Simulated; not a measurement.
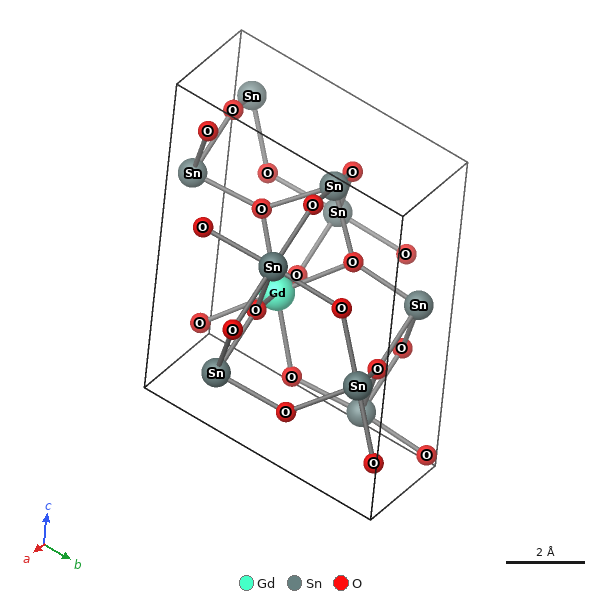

Ball-and-stick representation of a periodic structure, projected slightly off an axis. One supercell is framed, with atoms on its boundary repeated. The host is SnO₂, in a cell of 24 sites, and the cell is neutral.

What kind of defect was put in?

Gadolinium on a tin site (a substitutional impurity). It is bonded to six O in a distorted octahedral arrangement at about 2.2 Å.

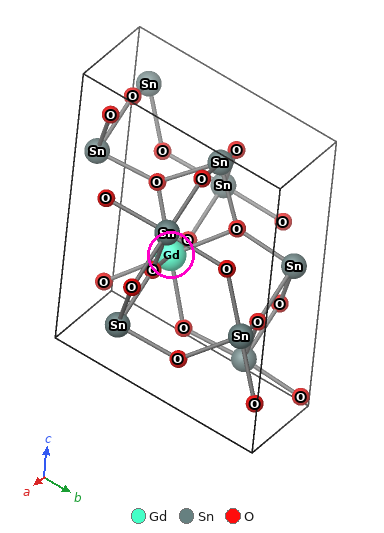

The same cell with a ring at the defect's site.

The atoms were relaxed in the host's cell with DFT PBE, scalar-relativistic, plane waves, PAW.

The PBE relaxation behind this (24 atoms in its input) took 24 s on 8 threads of Intel Xeon 6975P-C (Granite Rapids), with a peak memory of 1.9 GiB. The machine was shared with other jobs. The program was a development build.
